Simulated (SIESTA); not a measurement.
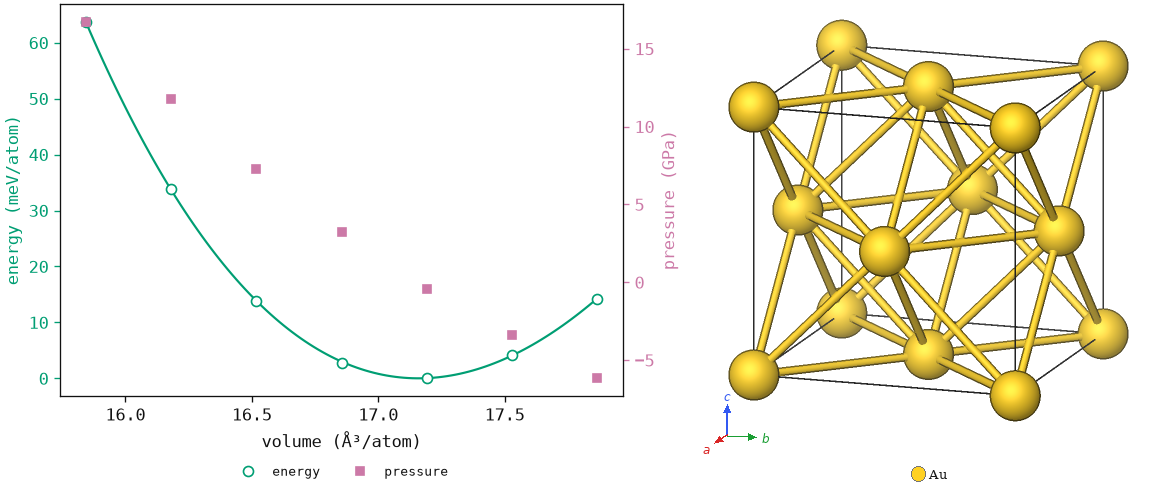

Plotted: energy and pressure against volume for Au, space group Fm-3m (No. 225). The conventional cell is drawn beside the plot.

Cell as given: a = 2.878 Å, b = 2.878 Å, c = 2.878 Å, α = 60.00°, β = 60.00°, γ = 60.00°; 1 atom.

Method: DFT in numerical atomic orbitals with pseudopotentials, no spin polarisation; energies at scaled volumes of the given cell, shape and fractions fixed, counted from the fit's minimum, third-order Birch-Murnaghan fit (SIESTA 5.4.2). Level: PBEsol.

- k mesh: 11×11×11
- occupations: Fermi–Dirac
- smearing width: 0.05 eV
- potentials: PseudoDojo 0.4 standard, converted to PSML, two zetas on semicore shells
- program settings: basis DZP, mesh cutoff 800 Ry

Give the values behind the plot as a table.

| volume (Å³/atom) | energy (meV/atom) | pressure (GPa) |
| --- | --- | --- |
| 15.84 | 63.64 | 16.71 |
| 16.18 | 33.85 | 11.76 |
| 16.52 | 13.90 | 7.30 |
| 16.85 | 2.76 | 3.24 |
| 17.19 | 0.09 | −0.44 |
| 17.53 | 4.21 | −3.40 |
| 17.87 | 14.20 | −6.17 |

Limits of the calculation: mulliken charges mean little with such far-reaching orbitals; short basis over semicore shells; spin-orbit coupling left out, heavy elements.

Cost: a run of the PBEsol equation of state behind this needed 2.1 min on one thread of AMD EPYC 7R43 (Zen 3). The host was shared, so the time is rough.
